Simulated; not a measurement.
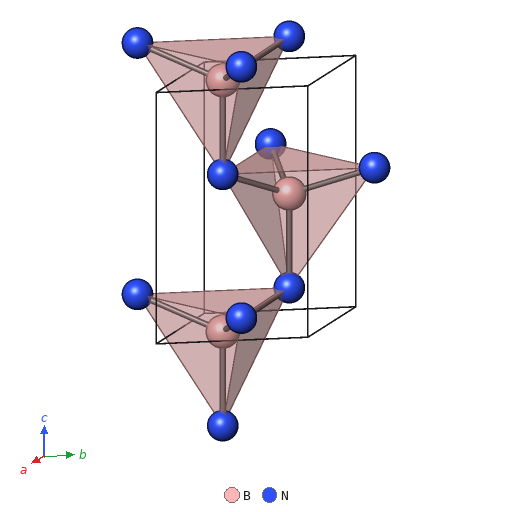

System: BN, space group P6_3mc (No. 186). The picture shows the cell.

Structure:
```xyz
4
Lattice="2.5539 0.0000 0.0000 -1.2770 2.2118 0.0000 0.0000 0.0000 4.2269" Properties=species:S:1:pos:R:3 pbc="T T T"
B     1.2770    0.7373    4.2257
B     0.0000    1.4745    2.1123
N     1.2770    0.7373    2.6430
N     0.0000    1.4745    0.5295
```

Computed with an electronic-structure code: one atom of a crystal moved over a plane, all else fixed, by plane-wave density functional theory with PAW datasets, free energies less that of the undisturbed cell. Level: PBE, no spin polarisation.

```csv
setting,value
wave cutoff,420 eV
k mesh,12×12×6
occupations,Gaussian
smearing width,0.05 eV
k shift,"(0, 0, 0) (mesh steps)"
start,as given
moved atom,3
direction 1,"(0.7071, 0.7071, 0) (Cartesian unit vector)"
direction 2,"(0, 0, 1) (Cartesian unit vector)"
```

Describe the result: the map of the energy change over displacement d2 and displacement d1. The grid: displacement d2 −0.2, −0.1, 0, 0.1, 0.2 Å; displacement d1 −0.2, −0.1, 0, 0.1, 0.2 Å.

At the origin the energy is lower than all eight neighbouring grid points, so a minimum lies at or close to the given structure. The energy change is least, 0.00 eV/cell, at displacement d2 of 0 Å and displacement d1 of 0 Å, and largest, 1.44 eV/cell, at displacement d2 of −0.2 Å and displacement d1 of 0.2 Å.

Energy change (eV/cell); rows displacement d1 (Å), columns displacement d2 (Å):
```tsv
	-0.2	-0.1	0	0.1	0.2
-0.2	1.23	0.68	0.42	0.53	1.09
-0.1	0.79	0.31	0.11	0.29	0.94
0	0.63	0.17	0.00	0.20	0.88
0.1	0.82	0.33	0.13	0.30	0.95
0.2	1.44	0.86	0.57	0.64	1.17
```

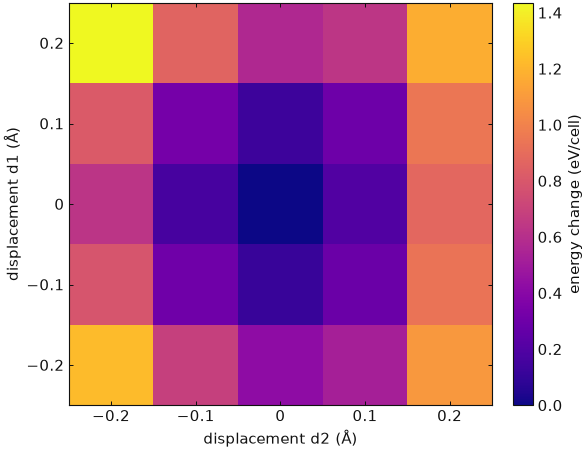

Limits of the calculation: reference crystal is not relaxed.

Cost: 25 of the runs behind this (PBE single point; inputs of 4 atoms) took 2 to 19 s of wall time each (median 12 s), on one thread of Arm Neoverse V1 or Intel Xeon Platinum 8259CL (Skylake/Cascade Lake). Launch command: `dft run input.yaml --threads 1 --pin off --max-ram 2560MiB --backend cpu --events-out ev --progress --plain --runs-dir out`. The hosts were shared with other jobs. The program was a development build.
